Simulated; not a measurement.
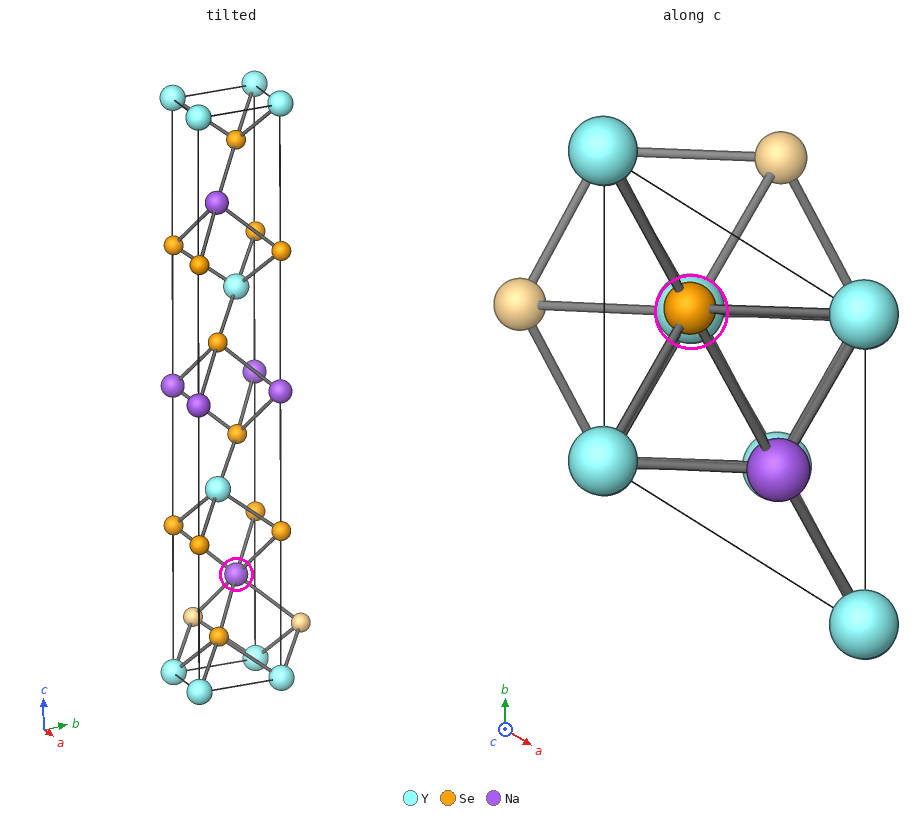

We look at a ball-and-stick model of the crystal slightly off an axis and along the c axis. One drawn cell (a repeat of the simulation cell) is framed, with atoms on its boundary repeated. The neighbours of the ringed atom that lie outside the box are added in fainter colours.

Unit-cell dimensions: a = 4.074 Å, b = 4.102 Å, c = 20.622 Å, α = 89.94°, β = 90.47°, γ = 122.08°.

Bond cut-offs: Na–Se up to 3.67 Å, Se–Y up to 3.53 Å (cut-off distances).

> Which compound is drawn?

NaYSe2. The cell holds 3 Na, 3 Y, 6 Se, counting shared atoms by their share.

> What sits at the ringed site, and what is around it?

It is a sodium atom, bonded to six Se in a distorted octahedral arrangement at about 2.9 to 3.1 Å.

> What kind of network do the bonds form?

With all bonds counted the structure is a three-dimensional framework. Leaving out the bonds to Na, what remains is YSe2 layers parallel to (001).

> What structure would it have without the distortion?

It is a distorted form of a rhombohedral (trigonal R) structure, space group R-3m (No. 166) within 0.25 Å: α-NaFeO₂ type.

Provenance: a structure listed in the Materials Project. The cell was then strained or its atoms displaced on purpose. It was set up as input for a calculation with the program.

Timing: the PBE single point behind this (4 atoms in its input) was stopped at its time limit after 2.8 min of wall time on one thread (processor not recorded). The command was `dft run input.yaml --threads 1 --pin off --max-ram 1331MiB --backend cpu --events-out ev --progress --plain --runs-dir out`. The program was a development build.
